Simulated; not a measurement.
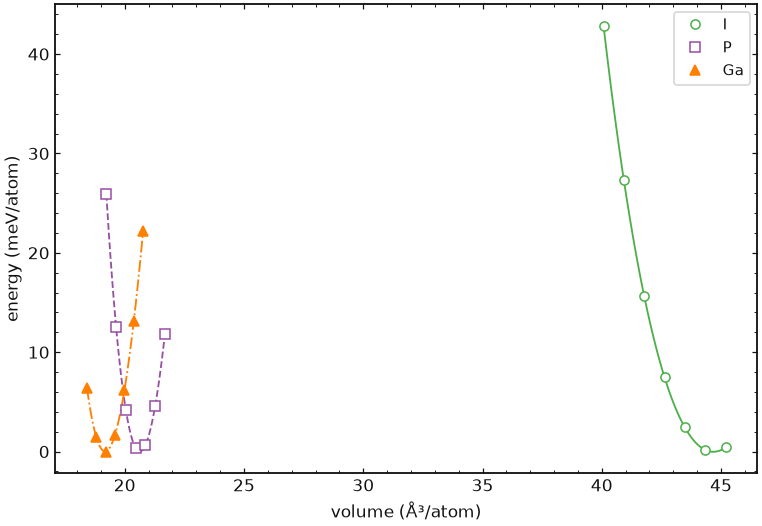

Method: all-electron LAPW DFT, no spin polarisation; energies at scaled volumes of the given cell, shape and fractions fixed, counted from the fit's minimum, third-order Birch-Murnaghan fit. Level: r2SCAN.

- occupations: Fermi–Dirac
- smearing width: 0.05 eV
- potentials: all electron LAPW, scalar relativistic

**Figure.** Energy against volume, with one curve for each element, for Ga, I and P (all in space group Cmce (No. 64)).

Settings that differ: I: k mesh 7×7×3; P: k mesh 8×8×6; Ga: k mesh 7×7×6.

The fitted equilibrium volumes, smallest first, are Ga 19.179, P 20.632, I 44.674 Å³/atom. The fitted bulk moduli, smallest first, are I 23.5, Ga 62.8, P 77.0 GPa.

Caveats: shape and atomic fractions are frozen while scaling, which makes layered, chain and framework solids too stiff.

Time and hardware: 3 timed runs behind this (r2SCAN equation of state; inputs of 4 atoms) needed 37 s to 4.3 min of wall time each, on 2 threads of various AMD EPYC and Arm Neoverse processors. The hosts were shared, so the times are rough. The program was a development build.
